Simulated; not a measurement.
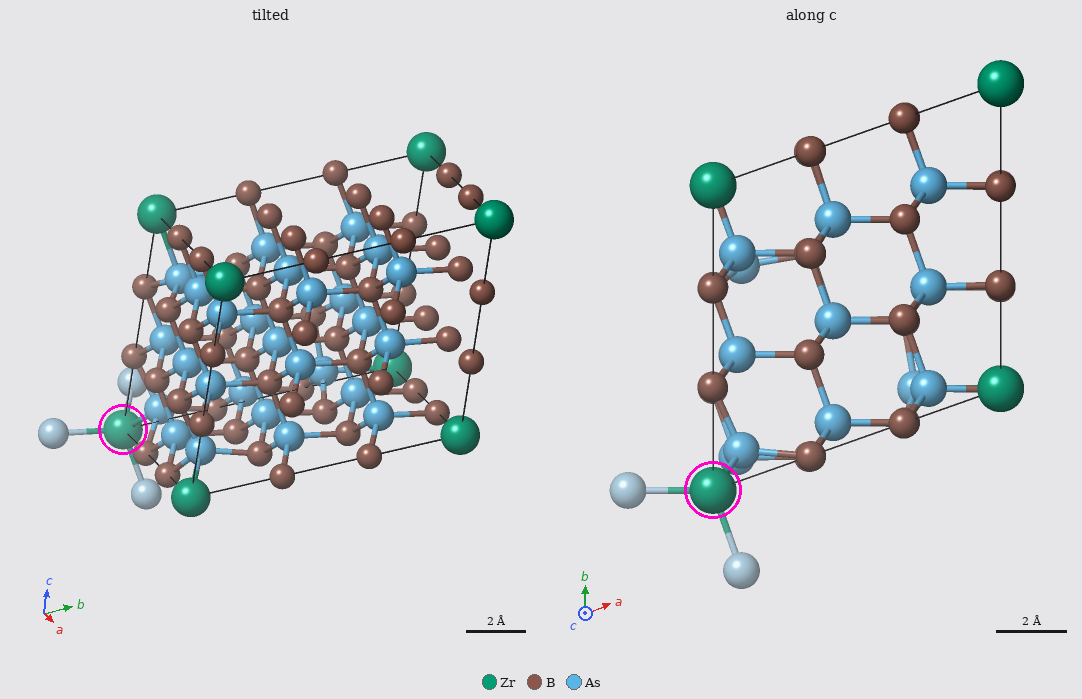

A ball-and-stick rendering, viewed slightly off an axis and along the c axis. The frame is the simulation cell; atoms at its boundary are shown with their periodic copies. The neighbours of the ringed atom that lie outside the box are added in fainter colours.

The composition is ZrB$_{26}$As$_{27}$.

Describe the environment of the B atoms.

Answer. Four As in a distorted tetrahedral arrangement at about 2.0 Å.

Give the element and the coordination of the marked atom.

Answer. It is the only zirconium atom in the cell, bonded to four As in a tetrahedral arrangement at about 2.4 Å.

Describe the connectivity.

Answer. The bonds build a three-dimensional framework.

The structure comes from a structure as deposited in the Crystallography Open Database, repeated into a supercell with a point defect put in. The atoms were relaxed in a fixed cell with DFT, PBE, plane-wave PAW, scalar-relativistic.

At this level of theory the cell isn't at rest (compressed, at 8 GPa), so its distances can differ from those at equilibrium, the more so the softer the solid.

Time and hardware: the run behind this (54 atoms in its input) needed 5.1 min of wall time on one thread of Arm Neoverse V1. Command: `dft run input.yaml --threads 1 --pin off --max-ram 3072MiB --backend cpu --events-out ev --progress --plain --runs-dir out`. The host was shared, so the time is rough. The program was a development build.
